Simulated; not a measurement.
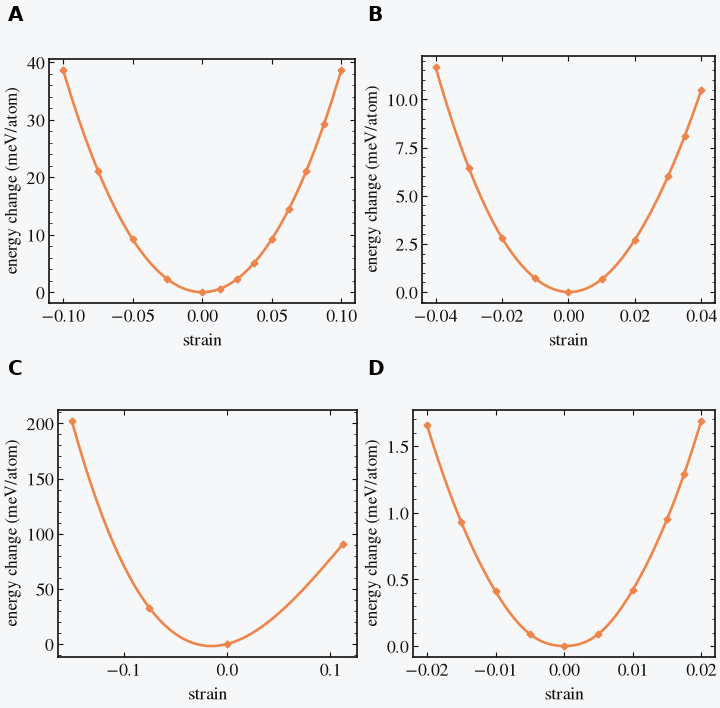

Each panel shows the energy change against strain for one of these solids: CaF₂, Fm-3m (No. 225), 13.3 Å³/atom, strain pattern [0, 0, 1, 0, 0, 0]; NiO₂, P-3m1 (No. 164), 10.9 Å³/atom, strain pattern [0, 0, 0, 1, 0, 0]; TiAl, Pm-3m (No. 221), 15.7 Å³/atom, strain pattern [0, 0, 0, 0, 0, 1]; W, Fm-3m (No. 225), 16.0 Å³/atom, strain pattern [0, 1, 0, 0, 0, 0].

Method: homogeneous strain of a crystal along one Voigt pattern with engineering shear, fractional coordinates fixed, by plane-wave density functional theory with PAW datasets, free energies less that of the undisturbed cell, pressure positive in compression; scalar-relativistic. Level: PBEsol, no spin polarisation.

Match the panels to the solids.

Answer. A is TiAl (energy change from 0.00 meV/atom to 38.66 meV/atom); B is CaF₂ (energy change from 0.00 meV/atom to 11.69 meV/atom); C is W (energy change from 0 meV/atom to 202 meV/atom); D is NiO₂ (energy change from 0.00 meV/atom to 1.69 meV/atom).

For NiO₂, limits of the calculation: run without spin, though Ni often carries a moment.

Cost: 33 of the runs behind this (PBEsol single point) needed 0.42 to 13 s of wall time each (median 4.4 s), on one thread of various AMD EPYC and Intel Xeon processors. The hosts were shared, so the times are rough. The program was a development build.
